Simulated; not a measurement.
System: Zr₇CO₁₆ (cell with a defect).

```cif
data_structure
_symmetry_space_group_name_H-M 'P 1'
_symmetry_Int_Tables_number 1
_cell_length_a 6.8169
_cell_length_b 7.3764
_cell_length_c 7.3764
_cell_angle_alpha 90.577
_cell_angle_beta 116.248
_cell_angle_gamma 116.248
_cell_volume 288.46
loop_
_atom_site_label
_atom_site_type_symbol
_atom_site_fract_x
_atom_site_fract_y
_atom_site_fract_z
_atom_site_occupancy
C1 C 0.14457 0.49347 0.61349 1
Zr1 Zr 0.21146 0.94488 0.97972 1
Zr2 Zr 0.71837 0.48384 0.93994 1
Zr3 Zr 0.71243 0.97519 0.43523 1
Zr4 Zr 0.30594 0.04078 0.54616 1
Zr5 Zr 0.28147 0.50904 0.06696 1
Zr6 Zr 0.79275 0.05236 0.00668 1
Zr7 Zr 0.76590 0.55839 0.50204 1
O1 O 0.16566 0.66067 0.55336 1
O2 O 0.15151 0.19375 0.01122 1
O3 O 0.65355 0.01707 0.68496 1
O4 O 0.64337 0.50621 0.18476 1
O5 O 0.96477 0.38404 0.10826 1
O6 O 0.98594 0.88189 0.62915 1
O7 O 0.54219 0.35742 0.61096 1
O8 O 0.51214 0.86176 0.09285 1
O9 O 0.47274 0.13684 0.88048 1
O10 O 0.49572 0.65049 0.38259 1
O11 O 0.99700 0.06870 0.34341 1
O12 O 0.02657 0.60964 0.86128 1
O13 O 0.32005 0.48417 0.77314 1
O14 O 0.37148 0.99674 0.30451 1
O15 O 0.85074 0.79954 0.97038 1
O16 O 0.91368 0.33312 0.51846 1
```

The calculation used DFT PBE, scalar-relativistic, plane waves, PAW.

Q: Predict the valence pseudo-density and electron localisation function between the atoms.

A: C–O (1.28 Å): the density is about 2.8 e/Å³ at the midpoint; the ELF peaks at about 0.85 between the atoms (inside overlapping PAW spheres, so only a guide): a polar covalent bond.
Zr–O (2.04 Å): ρ at the midpoint is about 0.79 e/Å³; the ELF peaks at about 0.80 in the valence shell of O, 0.6 Å from its nucleus, and drops to about 0.25 between the two atoms (no shared electron pair shows on this line).
Zr–O (2.09 Å): the density is about 0.7 e/Å³ at the midpoint; the ELF peaks at about 0.80 in the valence shell of O, 0.6 Å from its nucleus, and drops to about 0.25 between the two atoms; no localised pair shows between them.

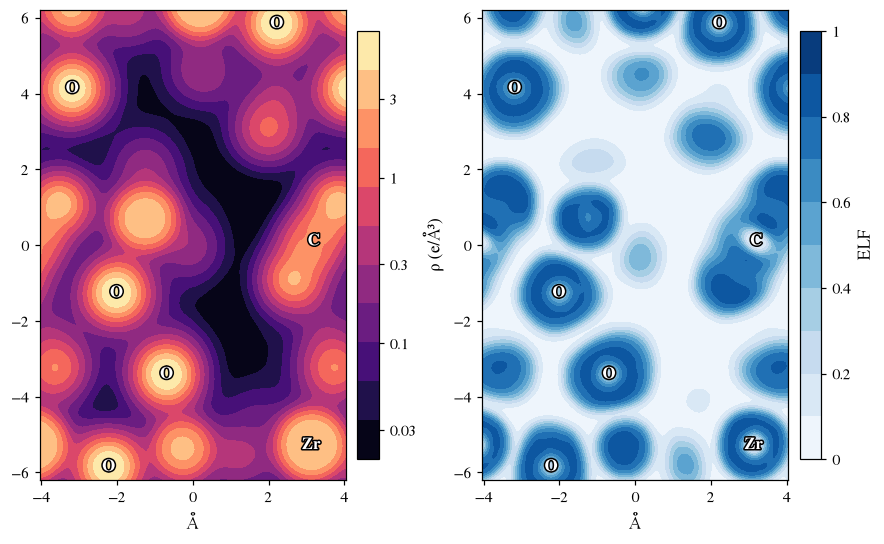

Computed valence pseudo-density and electron localisation function on the (110) plane of the calculation cell, in this order. Atoms just off the plane (Zr, 0.4 Å away and O, 0.4 Å away) can leave unmarked features too.

In a PAW calculation such maps are meaningful between the atoms, not at the nuclei.

Run time: the PBE relaxation behind this (24 atoms in its input) took 47 s of wall time on 8 threads of Arm Neoverse V2, with a peak memory of 0.85 GiB. Command: `dft run input.yaml --threads 8 --pin off --max-ram 16384MiB --backend cpu --events-out ev --progress --plain --runs-dir out`. The host was shared with other jobs. The program was a development build.
